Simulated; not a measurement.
# Two runs on Ti2AlC

System: Ti2AlC (8 atoms in the cell).
Method of run 1: DFT PBE, scalar-relativistic, plane waves, PAW, no spin polarisation.

The structure derives from a Materials Project entry. Text and figures count atoms from 1; the logs count them from 0 in places.

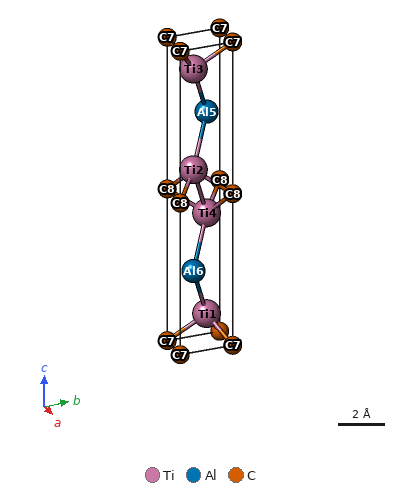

Figure 1. The input geometry (ball-and-stick view of the cell of the calculation, seen slightly off an axis; atoms are numbered from 1 in the order of the input).

## Input file, run 1
```yaml
crystal:
  lattice:
    - [3.0574483753, 0.0, 0.0]
    - [-1.5287241876, 2.6478279638, 0.0]
    - [0.0, 0.0, 13.68598019]
  atoms:
    - { symbol: Ti, position: [0.33333333, 0.66666667, 0.08401311] }
    - { symbol: Ti, position: [0.66666667, 0.33333333, 0.58401311] }
    - { symbol: Ti, position: [0.66666667, 0.33333333, 0.91598689] }
    - { symbol: Ti, position: [0.33333333, 0.66666667, 0.41598689] }
    - { symbol: Al, position: [0.33333333, 0.66666667, 0.75] }
    - { symbol: Al, position: [0.66666667, 0.33333333, 0.25] }
    - { symbol: C, position: [0.0, 0.0, 0.0] }
    - { symbol: C, position: [0.0, 0.0, 0.5] }
basis:
  ecutwfc: 420
kpoints:
  mp_grid: { grid: [6, 6, 2] }
hamiltonian:
  xc: pbe
scf:
  occupations: { method: gaussian, width: 0.1 }
output:
  forces: true
  stress: true
  eigenvalues: true
```

Command:
```bash
dft run input.yaml --threads 2 --pin off --max-ram 5120MiB --backend cpu --events-out ev --progress --plain --runs-dir out
```

Hardware: 2 threads of AMD EPYC (Zen 3), 189 GiB of memory available, shared host.

## Output, shortened to warnings, some set-up lines, iterations and results (run 1)
```
Basis set: ecut = 420 eV, 2157 PW (Γ), exchange–correlation on 48×48×192 points (8 copies of the dense FFT grid, shifted against one another)
Symmetry: 24 space group operations
k-points: 14 of 72
Initial density: superposition of atomic densities (neutral atoms: chi_scale 0, normalization atom), corrected by the library's trained network
[...]
SCF iter   1: F=—  HF=-11581.355289 eV  |F-HF|=—  |Δ(HF+E_count)|=         —  Δρ=4.61e-3  dr2=5.36e-2  ethr=1.77e-3  ⟨swp⟩=5.8  Hψ=2244  notcnv=0
SCF iter   2: F=—  HF=-11581.346734 eV  |F-HF|=—  |Δ(HF+E_count)|=   8.56e-3  Δρ=1.57e-3  dr2=1.03e-2  ethr=8.64e-5  ⟨swp⟩=2.0  Hψ=726  notcnv=0
SCF iter   3: F=—  HF=-11581.345184 eV  |F-HF|=—  |Δ(HF+E_count)|=   1.55e-3  Δρ=6.43e-4  dr2=1.24e-3  ethr=1.67e-5  ⟨swp⟩=1.7  Hψ=590  notcnv=0
SCF iter   4: F=—  HF=-11581.344980 eV  |F-HF|=—  |Δ(HF+E_count)|=   2.04e-4  Δρ=1.57e-4  dr2=3.15e-5  ethr=2.01e-6  ⟨swp⟩=2.1  Hψ=679  notcnv=0
SCF iter   5: F=—  HF=-11581.344929 eV  |F-HF|=—  |Δ(HF+E_count)|=   5.08e-5  Δρ=3.42e-5  dr2=1.36e-6  ethr=5.08e-8  ⟨swp⟩=2.0  Hψ=699  notcnv=0
SCF iter   6: F=—  HF=-11581.344929 eV  |F-HF|=—  |Δ(HF+E_count)|=   8.27e-8  Δρ=1.11e-5  dr2=1.42e-7  ethr=1.61e-10  ⟨swp⟩=7.9  Hψ=2061  notcnv=0
SCF iter   7: F=-11581.344929 eV  HF=-11581.344929 eV  |F-HF|=5.98e-9  |Δ(HF+E_count)|=   2.19e-8  Δρ=2.36e-6  dr2=7.71e-9  ethr=1.61e-10  ⟨swp⟩=4.1  Hψ=1624  notcnv=0
SCF 1 converged in 7 iterations: F = -11581.344929 eV  dr2 = 7.71e-9
SCF converged after 7 iterations
Free energy (F): -11581.344929 eV
Harris-Foulkes:  -11581.344929 eV  (|F-HF|=5.98e-9)
Internal energy: -11581.329819 eV  (E = F + TS)
E sigma→0 (E₀):  -11581.337374 eV
Entropy (-TS):   -0.015110 eV (-1.889 meV/atom)
Fermi energy:    11.633918 eV
--- Per-component energies (eV) ---
  E_band       = -633.472393
  E_kinetic    = 1316.747214
  E_local      = -5510.742800  (includes V_loc(G=0)·N_el)
  E_nonlocal   = 100.429610
  E_hartree    = 2415.451223
  E_xc         = -569.981514
  E_vxc        = -670.997891  (∫ρ·V_xc dr)
  E_paw        = -5320.752203  (= ΣΔE_a)
  E_vpaw       = -699.806016  (= ΣTr[D̂ρ^β])
  E_aug_tail   = 0.000555  (compensation charges beyond the density's cutoff)
  E_ewald      = -4012.481905
  E_smearing   = -0.015110  (= −TS)
  E_closure    = 0.000000  (closes the sum)
  Σ components = -11581.344929   (vs F -11581.344929, Δ=0.00e0)
--- Forces (eV/Å), atoms counted from 1 ---
  atom   1  Ti    -0.00000000     0.00000000    -0.08551860
  atom   2  Ti     0.00000000    -0.00000000    -0.08551860
  atom   3  Ti     0.00000000    -0.00000000     0.08551860
  atom   4  Ti    -0.00000000     0.00000000     0.08551860
  atom   5  Al    -0.00000000     0.00000000     0.00000000
  atom   6  Al     0.00000000    -0.00000000     0.00000000
  atom   7  C      0.00000000    -0.00000000     0.00000000
  atom   8  C     -0.00000000     0.00000000    -0.00000000
  max |Σ_I F_I| component: 1.73e-17 eV/Å
--- Stress (GPa, compression-positive) ---
        1.014799       0.000000       0.000000
        0.000000       1.014799       0.000000
        0.000000       0.000000       1.190546
  P = ⅓ Tr σ = 1.0734 GPa (10.734 kbar)
```

Run 2 used a changed input.

## The two runs side by side

| quantity | run 1 | run 2 |
| --- | --- | --- |
| outcome | converged | converged |
| free energy per atom (eV) | −1447.6681 | −1447.6597 |
| energy per atom, smearing taken to zero (eV) | −1447.6672 | −1447.6589 |
| gap on the mesh (eV) | 0.00 | 0.00 |
| pressure (GPa) | 1.07 | 1.09 |
| largest force (eV/Å) | 0.086 | 0.136 |
| SCF iterations | 7 | 6 |
| irreducible k-points | 14 | 57 |
| plane waves at Γ | 2157 | 2157 |
| wall time (shared host) | 3.6 s | 12 s |

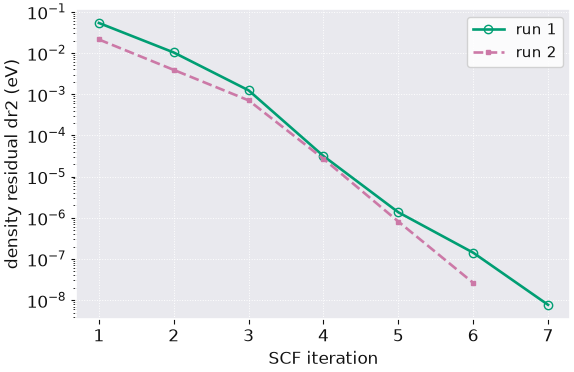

Figure 2. Convergence of the two runs: density residual dr2 against the SCF iteration. Run 1 takes 7 iterations in all, and run 2 takes 6.

Which change of the input explains these differences?

The change (lines with − go, lines with + come):
```diff
-  mp_grid: { grid: [6, 6, 2] }
+  mp_grid: { grid: [12, 12, 4] }
+  populations: true
```

The free energy of run 2 is 8.4 meV per atom higher, which measures how much it depends on this numerical setting. The largest force goes from 0.086 to 0.136 eV/Å. The SCF takes 6 iterations against 7. The irreducible k-points go from 14 to 57. On the same kind of shared host run 2 took about 3.5 times as long.

## Output, shortened to warnings, some set-up lines, iterations and results (run 2)
```
Basis set: ecut = 420 eV, 2157 PW (Γ), exchange–correlation on 48×48×192 points (8 copies of the dense FFT grid, shifted against one another)
Symmetry: 24 space group operations
k-points: 57 of 576
Initial density: superposition of atomic densities (neutral atoms: chi_scale 0, normalization atom), corrected by the library's trained network
[...]
SCF iter   1: F=—  HF=-11581.283017 eV  |F-HF|=—  |Δ(HF+E_count)|=         —  Δρ=4.14e-3  dr2=2.13e-2  ethr=1.77e-3  ⟨swp⟩=5.7  Hψ=9140  notcnv=0
SCF iter   2: F=—  HF=-11581.278665 eV  |F-HF|=—  |Δ(HF+E_count)|=   4.35e-3  Δρ=1.65e-3  dr2=3.89e-3  ethr=3.44e-5  ⟨swp⟩=2.1  Hψ=3099  notcnv=0
SCF iter   3: F=—  HF=-11581.278050 eV  |F-HF|=—  |Δ(HF+E_count)|=   6.15e-4  Δρ=5.80e-4  dr2=7.08e-4  ethr=6.28e-6  ⟨swp⟩=2.0  Hψ=2348  notcnv=0
SCF iter   4: F=—  HF=-11581.277945 eV  |F-HF|=—  |Δ(HF+E_count)|=   1.06e-4  Δρ=1.21e-4  dr2=2.70e-5  ethr=1.14e-6  ⟨swp⟩=2.0  Hψ=2661  notcnv=0
SCF iter   5: F=—  HF=-11581.277886 eV  |F-HF|=—  |Δ(HF+E_count)|=   5.82e-5  Δρ=2.63e-5  dr2=8.09e-7  ethr=4.35e-8  ⟨swp⟩=2.0  Hψ=2835  notcnv=0
SCF iter   6: F=-11581.277886 eV  HF=-11581.277886 eV  |F-HF|=3.38e-9  |Δ(HF+E_count)|=   5.49e-8  Δρ=5.94e-6  dr2=2.63e-8  ethr=1.61e-10  ⟨swp⟩=9.1  Hψ=9077  notcnv=0
SCF 1 converged in 6 iterations: F = -11581.277886 eV  dr2 = 2.63e-8
SCF converged after 6 iterations
Free energy (F): -11581.277886 eV
Harris-Foulkes:  -11581.277886 eV  (|F-HF|=3.38e-9)
Internal energy: -11581.264050 eV  (E = F + TS)
E sigma→0 (E₀):  -11581.270968 eV
Entropy (-TS):   -0.013836 eV (-1.730 meV/atom)
Fermi energy:    11.533750 eV
--- Per-component energies (eV) ---
  E_band       = -631.663135
  E_kinetic    = 1316.938916
  E_local      = -5512.723720  (includes V_loc(G=0)·N_el)
  E_nonlocal   = 100.584864
  E_hartree    = 2417.251847
  E_xc         = -569.989704
  E_vxc        = -671.009380  (∫ρ·V_xc dr)
  E_paw        = -5320.844903  (= ΣΔE_a)
  E_vpaw       = -699.958520  (= ΣTr[D̂ρ^β])
  E_aug_tail   = 0.000555  (compensation charges beyond the density's cutoff)
  E_ewald      = -4012.481905
  E_smearing   = -0.013836  (= −TS)
  E_closure    = 0.000000  (closes the sum)
  Σ components = -11581.277886   (vs F -11581.277886, Δ=0.00e0)
--- Forces (eV/Å), atoms counted from 1 ---
  atom   1  Ti    -0.00000000     0.00000000    -0.13594517
  atom   2  Ti     0.00000000    -0.00000000    -0.13594517
  atom   3  Ti     0.00000000    -0.00000000     0.13594517
  atom   4  Ti    -0.00000000     0.00000000     0.13594517
  atom   5  Al    -0.00000000     0.00000000     0.00000000
  atom   6  Al     0.00000000    -0.00000000     0.00000000
  atom   7  C      0.00000000    -0.00000000    -0.00000000
  atom   8  C     -0.00000000     0.00000000     0.00000000
  max |Σ_I F_I| component: 1.26e-16 eV/Å
--- Stress (GPa, compression-positive) ---
        1.121930       0.000000       0.000000
       -0.000000       1.121930       0.000000
        0.000000       0.000000       1.024797
  P = ⅓ Tr σ = 1.0896 GPa (10.896 kbar)
--- Löwdin populations: 8 sites ---
  site symbol       q [e]
     0     Ti     11.2797
     1     Ti     11.2797
     2     Ti     11.2797
     3     Ti     11.2797
     4     Al      3.4670
     5     Al      3.4670
     6      C      4.8009
     7      C      4.8009
  spilling = 0.005570 (of n_electrons = 62.000000)
```
